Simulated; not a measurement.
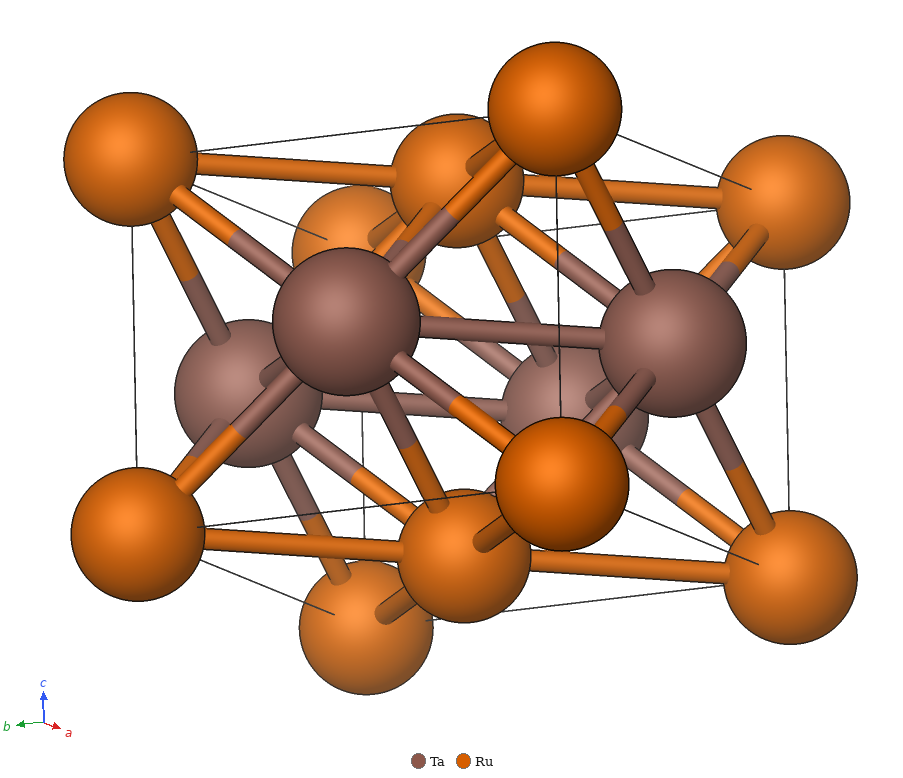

Ball-and-stick representation of a periodic structure, projected from a general direction. Lines trace the edges of the conventional unit cell. Cell: a = 4.276 Å, b = 4.276 Å, c = 3.391 Å, α = 90.00°, β = 92.29°, γ = 90.00°.

Explain the picture.

- The solid is TaRu.
- The atoms follow space group C2/m (No. 12); the Bravais lattice is base-centred monoclinic.
- One cell contains 2 Ta, 2 Ru, 4 atoms in all.
- Neighbours within bonding distance: Ta 12 and Ru 12. Some metal-metal contacts may not be counted.

Source of the structure: a structure listed in the Materials Project. The cell was then strained or its atoms displaced on purpose. It went into a calculation with the program.

Timing: the PBEsol single point behind this needed 77 s of wall time on one thread of Intel Xeon Platinum 8259CL (Skylake/Cascade Lake). Shared host; development build.
